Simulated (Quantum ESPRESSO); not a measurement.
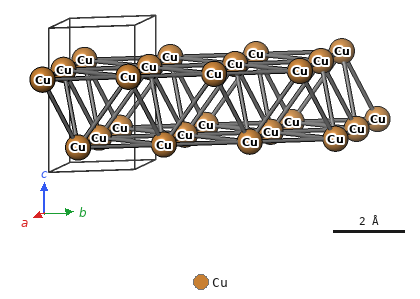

**Figure 1.** The structure as given in the input (ball-and-stick view of the cell of the calculation, repeated 3 × 4 × 1, seen slightly off an axis). An atom can appear more than once, as a periodic image. Near neighbours in the periodic cell (some may lie outside the picture): Cu has 12 Cu at 2.52 to 2.56 Å.

Run report: Cu, geometry relaxation (part 1 of 2)

Cu (Cmcm, 2 atoms in the cell), computed with Kohn-Sham DFT of a periodic cell, PBEsol, GBRV 1.5 PBEsol, no spin polarisation (Quantum ESPRESSO 7.5).

The structure derives from a Materials Project entry.

### Log
```
This program is part of the open-source Quantum ESPRESSO suite
     for quantum simulation of materials; please cite
         "P. Giannozzi et al., J. Phys.:Condens. Matter 21 395502 (2009);
         "P. Giannozzi et al., J. Phys.:Condens. Matter 29 465901 (2017);
         "P. Giannozzi et al., J. Chem. Phys. 152 154105 (2020);
          URL
     in publications or presentations arising from this work. More details at

     Message from routine setup:
     using ibrav=0 with symmetry is DISCOURAGED, use correct ibrav instead

     K-points division:     npool     =       2
     Subspace diagonalization in iterative solution of the eigenvalue problem:
     a serial algorithm will be used

     G-vector sticks info
     --------------------
     sticks:   dense  smooth     PW     G-vecs:    dense   smooth      PW
     Sum         715     361    121                24963     8861    1633

     Using Slab Decomposition

     bravais-lattice index     =            0
     lattice parameter (alat)  =       8.0000  a.u.
     unit-cell volume          =     155.8865 (a.u.)^3
     number of atoms/cell      =            2
     number of atomic types    =            1
     number of electrons       =        38.00
     number of Kohn-Sham states=           27
     kinetic-energy cutoff     =      56.0000  Ry
     charge density cutoff     =     448.0000  Ry
     scf convergence threshold =      4.0E-10
     mixing beta               =       0.5000
     number of iterations used =            8  plain     mixing
     energy convergence thresh.=      1.0E-05
     force convergence thresh. =      4.0E-04
     Exchange-correlation= SLA  PW   PSX  PSC
                           (   1   4  10   8   0   0   0)
     nstep                     =           40

     celldm(1)=   8.000000  celldm(2)=   0.000000  celldm(3)=   0.000000
     celldm(4)=   0.000000  celldm(5)=   0.000000  celldm(6)=   0.000000

     crystal axes: (cart. coord. in units of alat)
               a(1) = (   0.604580   0.000000   0.000000 )
               a(2) = (  -0.302290   0.518397   0.000000 )
               a(3) = (   0.000000   0.000000   0.971454 )

     reciprocal axes: (cart. coord. in units 2 pi/alat)
               b(1) = (  1.654042  0.964511 -0.000000 )
               b(2) = (  0.000000  1.929023  0.000000 )
               b(3) = (  0.000000 -0.000000  1.029385 )

     PseudoPot. # 1 for Cu read from file:
     cu_pbesol_v1.2.uspp.F.UPF
     Pseudo is Ultrasoft + core correction, Zval = 19.0
     Generated by new atomic code, or converted to UPF format
     Using radial grid of  867 points,  6 beta functions with:
                l(1) =   0
                l(2) =   0
                l(3) =   1
                l(4) =   1
                l(5) =   2
                l(6) =   2
     Q(r) pseudized with  8 coefficients,  rinner =    1.150   1.150   1.150
                                                       1.150   1.150

     atomic species   valence    mass     pseudopotential
     Cu               19.00    63.54600     Cu( 1.00)

      8 Sym. Ops., with inversion, found ( 4 have fractional translation)

   Cartesian axes

     site n.     atom                  positions (alat units)
         1        Cu     tau(   1) = (   0.3022898   0.1727991   0.7285906  )
         2        Cu     tau(   2) = (  -0.0000000   0.3455982   0.2428635  )

     number of k points=   124  Fermi-Dirac smearing, width (Ry)=  0.0037

     Number of k-points >= 100: set verbosity='high' to print them.

     Dense  grid:    24963 G-vectors     FFT dimensions: (  36,  36,  54)

     Smooth grid:     8861 G-vectors     FFT dimensions: (  24,  24,  40)

     Check: negative core charge=   -0.000002

     Initial potential from superposition of free atoms

     starting charge      36.0000, renormalised to      38.0000
     Starting wfcs are   26 randomized atomic wfcs +    1 random wfcs

     Self-consistent Calculation

     iteration #  1     ecut=    56.00 Ry     beta= 0.50
     Davidson diagonalization with overlap
     ethr =  1.00E-02,  avg # of iterations =  5.5

     total energy              =    -801.85062760 Ry
     estimated scf accuracy    <      10.42381990 Ry

     iteration #  2     ecut=    56.00 Ry     beta= 0.50
     Davidson diagonalization with overlap
     ethr =  1.00E-02,  avg # of iterations =  3.0

     total energy              =    -805.86657298 Ry
     estimated scf accuracy    <      11.20296952 Ry

     iteration #  3     ecut=    56.00 Ry     beta= 0.50
     Davidson diagonalization with overlap
     ethr =  1.00E-02,  avg # of iterations =  2.0

     total energy              =    -807.03762487 Ry
     estimated scf accuracy    <       0.52610596 Ry

     iteration #  4     ecut=    56.00 Ry     beta= 0.50
     Davidson diagonalization with overlap
     ethr =  1.38E-03,  avg # of iterations =  1.2

     total energy              =    -807.10340428 Ry
     estimated scf accuracy    <       0.18140045 Ry

     iteration #  5     ecut=    56.00 Ry     beta= 0.50
     Davidson diagonalization with overlap
     ethr =  4.77E-04,  avg # of iterations =  1.9

     total energy              =    -806.95918273 Ry
     estimated scf accuracy    <       0.49358618 Ry

     iteration #  6     ecut=    56.00 Ry     beta= 0.50
     Davidson diagonalization with overlap
     ethr =  4.77E-04,  avg # of iterations =  2.0

     total energy              =    -807.02314502 Ry
     estimated scf accuracy    <       0.00600324 Ry

     iteration #  7     ecut=    56.00 Ry     beta= 0.50
     Davidson diagonalization with overlap
     ethr =  1.58E-05,  avg # of iterations =  3.0

     total energy              =    -807.02354848 Ry
     estimated scf accuracy    <       0.00230358 Ry

     iteration #  8     ecut=    56.00 Ry     beta= 0.50
     Davidson diagonalization with overlap
     ethr =  6.06E-06,  avg # of iterations =  2.4

     total energy              =    -807.02500445 Ry
     estimated scf accuracy    <       0.01065552 Ry

     iteration #  9     ecut=    56.00 Ry     beta= 0.50
     Davidson diagonalization with overlap
     ethr =  6.06E-06,  avg # of iterations =  1.0

     total energy              =    -807.02314142 Ry
     estimated scf accuracy    <       0.00774074 Ry

     iteration # 10     ecut=    56.00 Ry     beta= 0.50
     Davidson diagonalization with overlap
     ethr =  6.06E-06,  avg # of iterations =  2.0

     total energy              =    -807.02366892 Ry
     estimated scf accuracy    <       0.00069743 Ry

     iteration # 11     ecut=    56.00 Ry     beta= 0.50
     Davidson diagonalization with overlap
     ethr =  1.84E-06,  avg # of iterations =  1.0

     total energy              =    -807.02360135 Ry
     estimated scf accuracy    <       0.00034081 Ry

     iteration # 12     ecut=    56.00 Ry     beta= 0.50
     Davidson diagonalization with overlap
     ethr =  8.97E-07,  avg # of iterations =  1.2

     total energy              =    -807.02361907 Ry
     estimated scf accuracy    <       0.00002865 Ry

     iteration # 13     ecut=    56.00 Ry     beta= 0.50
     Davidson diagonalization with overlap
     ethr =  7.54E-08,  avg # of iterations =  2.1

     total energy              =    -807.02362392 Ry
     estimated scf accuracy    <       0.00000058 Ry

     iteration # 14     ecut=    56.00 Ry     beta= 0.50
     Davidson diagonalization with overlap
     ethr =  1.53E-09,  avg # of iterations =  3.4

     total energy              =    -807.02362443 Ry
     estimated scf accuracy    <       0.00000012 Ry

     iteration # 15     ecut=    56.00 Ry     beta= 0.50
     Davidson diagonalization with overlap
     ethr =  3.05E-10,  avg # of iterations =  3.0

     total energy              =    -807.02362398 Ry
     estimated scf accuracy    <       0.00000188 Ry

     iteration # 16     ecut=    56.00 Ry     beta= 0.50
     Davidson diagonalization with overlap
     ethr =  3.05E-10,  avg # of iterations =  3.0

     total energy              =    -807.02362430 Ry
     estimated scf accuracy    <       0.00000003 Ry

     iteration # 17     ecut=    56.00 Ry     beta= 0.50
     Davidson diagonalization with overlap
     ethr =  9.06E-11,  avg # of iterations =  2.1

     total energy              =    -807.02362431 Ry
     estimated scf accuracy    <       0.00000023 Ry

     iteration # 18     ecut=    56.00 Ry     beta= 0.50
     Davidson diagonalization with overlap
     ethr =  9.06E-11,  avg # of iterations =  1.0

     total energy              =    -807.02362427 Ry
     estimated scf accuracy    <       0.00000017 Ry

     iteration # 19     ecut=    56.00 Ry     beta= 0.50
     Davidson diagonalization with overlap
     ethr =  9.06E-11,  avg # of iterations =  2.0

     total energy              =    -807.02362427 Ry
     estimated scf accuracy    <       0.00000002 Ry

     iteration # 20     ecut=    56.00 Ry     beta= 0.50
     Davidson diagonalization with overlap
     ethr =  6.33E-11,  avg # of iterations =  2.0

     total energy              =    -807.02362427 Ry
     estimated scf accuracy    <          1.1E-09 Ry

     iteration # 21     ecut=    56.00 Ry     beta= 0.50
     Davidson diagonalization with overlap
     ethr =  2.76E-12,  avg # of iterations =  1.6

     End of self-consistent calculation

     Number of k-points >= 100: set verbosity='high' to print the bands.

     the Fermi energy is    16.2622 ev

!    total energy              =    -807.02362427 Ry
     estimated scf accuracy    <          1.5E-10 Ry
     smearing contrib. (-TS)   =      -0.00056976 Ry
     internal energy E=F+TS    =    -807.02305451 Ry

     The total energy is F=E-TS. E is the sum of the following terms:
     one-electron contribution =    -530.34820210 Ry
     hartree contribution      =     288.28358998 Ry
     xc contribution           =     -76.80763698 Ry
     ewald contribution        =    -488.15080542 Ry

     convergence has been achieved in  21 iterations

     Forces acting on atoms (cartesian axes, Ry/au):

     atom    1 type  1   force =     0.00000000    0.00062833    0.00000000
     atom    2 type  1   force =     0.00000000   -0.00062833    0.00000000

     Total force =     0.000889     Total SCF correction =     0.000000

     Computing stress (Cartesian axis) and pressure

          total   stress  (Ry/bohr**3)                   (kbar)     P=      -28.06
  -0.00023480   0.00000000   0.00000000          -34.54        0.00        0.00
   0.00000000  -0.00017999   0.00000000            0.00      -26.48        0.00
   0.00000000   0.00000000  -0.00015752            0.00        0.00      -23.17

     BFGS Geometry Optimization
     Energy error            =      7.9E-07 Ry
     Gradient error          =      6.3E-04 Ry/Bohr

     number of scf cycles    =   1
     number of bfgs steps    =   0

     energy             new  =    -807.0236242700 Ry

     new trust radius        =       0.0006283272 bohr
     new conv_thr            =       0.0000000004 Ry

ATOMIC_POSITIONS (crystal)
Cu               0.6667424203        0.3334848405        0.7500000000
Cu               0.3332575797        0.6665151595        0.2500000000

     NEW-OLD atomic charge density approx. for the potential

     Check: negative core charge=   -0.000002

     Self-consistent Calculation

     iteration #  1     ecut=    56.00 Ry     beta= 0.50
     Davidson diagonalization with overlap
     ethr =  1.00E-06,  avg # of iterations =  2.2

     Threshold (ethr) on eigenvalues was too large:
     Diagonalizing with lowered threshold

     Davidson diagonalization with overlap
     ethr =  1.80E-10,  avg # of iterations =  5.7

     total energy              =    -807.02362503 Ry
     estimated scf accuracy    <       0.00000010 Ry

     iteration #  2     ecut=    56.00 Ry     beta= 0.50
     Davidson diagonalization with overlap
     ethr =  2.68E-10,  avg # of iterations =  1.1

     total energy              =    -807.02362503 Ry
     estimated scf accuracy    <       0.00000002 Ry

     iteration #  3     ecut=    56.00 Ry     beta= 0.50
     Davidson diagonalization with overlap
     ethr =  4.88E-11,  avg # of iterations =  2.1

     total energy              =    -807.02362503 Ry
     estimated scf accuracy    <       0.00000002 Ry

     iteration #  4     ecut=    56.00 Ry     beta= 0.50
     Davidson diagonalization with overlap
     ethr =  4.88E-11,  avg # of iterations =  1.2

     End of self-consistent calculation

     Number of k-points >= 100: set verbosity='high' to print the bands.

     the Fermi energy is    16.2622 ev

!    total energy              =    -807.02362504 Ry
     estimated scf accuracy    <          2.3E-10 Ry
     smearing contrib. (-TS)   =      -0.00056972 Ry
     internal energy E=F+TS    =    -807.02305532 Ry

     The total energy is F=E-TS. E is the sum of the following terms:
     one-electron contribution =    -530.34740735 Ry
     hartree contribution      =     288.28286910 Ry
     xc contribution           =     -76.80757133 Ry
     ewald contribution        =    -488.15094573 Ry

     convergence has been achieved in   4 iterations

     Forces acting on atoms (cartesian axes, Ry/au):

     atom    1 type  1   force =    -0.00000000    0.00065908    0.00000000
     atom    2 type  1   force =     0.00000000   -0.00065908    0.00000000

     Total force =     0.000932     Total SCF correction =     0.000059

     Computing stress (Cartesian axis) and pressure

          total   stress  (Ry/bohr**3)                   (kbar)     P=      -29.25
  -0.00024231   0.00000000   0.00000000          -35.65        0.00        0.00
   0.00000000  -0.00018856   0.00000000            0.00      -27.74        0.00
   0.00000000   0.00000000  -0.00016567            0.00        0.00      -24.37

     Energy error            =      7.7E-07 Ry
     Gradient error          =      6.6E-04 Ry/Bohr

     number of scf cycles    =   2
     number of bfgs steps    =   1

     energy             old  =    -807.0236242700 Ry
     energy             new  =    -807.0236250371 Ry

     CASE: energy            _new < energy            _old

     WARNING: bfgs curvature condition failed, Theta= 0.763
     new trust radius        =       0.0006911599 bohr
     new conv_thr            =            4.0E-12 Ry

ATOMIC_POSITIONS (crystal)
Cu               0.6668257492        0.3336514984        0.7500000000
Cu               0.3331742508        0.6663485016        0.2500000000

     NEW-OLD atomic charge density approx. for the potential

     Check: negative core charge=   -0.000002

     Self-consistent Calculation

     iteration #  1     ecut=    56.00 Ry     beta= 0.50
     Davidson diagonalization with overlap
     ethr =  1.00E-06,  avg # of iterations =  2.5

     Threshold (ethr) on eigenvalues was too large:
     Diagonalizing with lowered threshold

     Davidson diagonalization with overlap
     ethr =  2.18E-10,  avg # of iterations =  5.6

     total energy              =    -807.02362583 Ry
     estimated scf accuracy    <       0.00000012 Ry

     iteration #  2     ecut=    56.00 Ry     beta= 0.50
     Davidson diagonalization with overlap
     ethr =  3.20E-10,  avg # of iterations =  1.2

     total energy              =    -807.02362582 Ry
     estimated scf accuracy    <       0.00000002 Ry

     iteration #  3     ecut=    56.00 Ry     beta= 0.50
     Davidson diagonalization with overlap
     ethr =  5.15E-11,  avg # of iterations =  2.2

     total energy              =    -807.02362583 Ry
     estimated scf accuracy    <       0.00000002 Ry

     iteration #  4     ecut=    56.00 Ry     beta= 0.50
     Davidson diagonalization with overlap
     ethr =  5.15E-11,  avg # of iterations =  1.1

     total energy              =    -807.02362583 Ry
     estimated scf accuracy    <          2.7E-10 Ry

     iteration #  5     ecut=    56.00 Ry     beta= 0.50
     Davidson diagonalization with overlap
     ethr =  7.02E-13,  avg # of iterations =  2.1

     total energy              =    -807.02362583 Ry
     estimated scf accuracy    <          1.3E-10 Ry

     iteration #  6     ecut=    56.00 Ry     beta= 0.50
     Davidson diagonalization with overlap
     ethr =  3.43E-13,  avg # of iterations =  2.0

     total energy              =    -807.02362583 Ry
     estimated scf accuracy    <          1.2E-11 Ry

     iteration #  7     ecut=    56.00 Ry     beta= 0.50
     Davidson diagonalization with overlap
     ethr =  1.00E-13,  avg # of iterations =  1.0

     End of self-consistent calculation

     Number of k-points >= 100: set verbosity='high' to print the bands.

     the Fermi energy is    16.2622 ev

!    total energy              =    -807.02362583 Ry
     estimated scf accuracy    <          1.2E-13 Ry
     smearing contrib. (-TS)   =      -0.00056965 Ry
     internal energy E=F+TS    =    -807.02305617 Ry

     The total energy is F=E-TS. E is the sum of the following terms:
     one-electron contribution =    -530.34734837 Ry
     hartree contribution      =     288.28298523 Ry
     xc contribution           =     -76.80759801 Ry
     ewald contribution        =    -488.15109502 Ry

     convergence has been achieved in   7 iterations

     Forces acting on atoms (cartesian axes, Ry/au):

     atom    1 type  1   force =     0.00000000    0.00055462    0.00000000
     atom    2 type  1   force =     0.00000000   -0.00055462    0.00000000

     Total force =     0.000784     Total SCF correction =     0.000001

     Computing stress (Cartesian axis) and pressure
```

The PBEsol relaxation behind this (2 atoms in its input) took 4.4 min of wall time on 2 MPI ranks of Arm Neoverse N1. Launch command: `OMP_NUM_THREADS=1 mpirun -n 2 pw.x -nk 2 -in pw.in > pw.out`. The host was shared, so the time is rough.
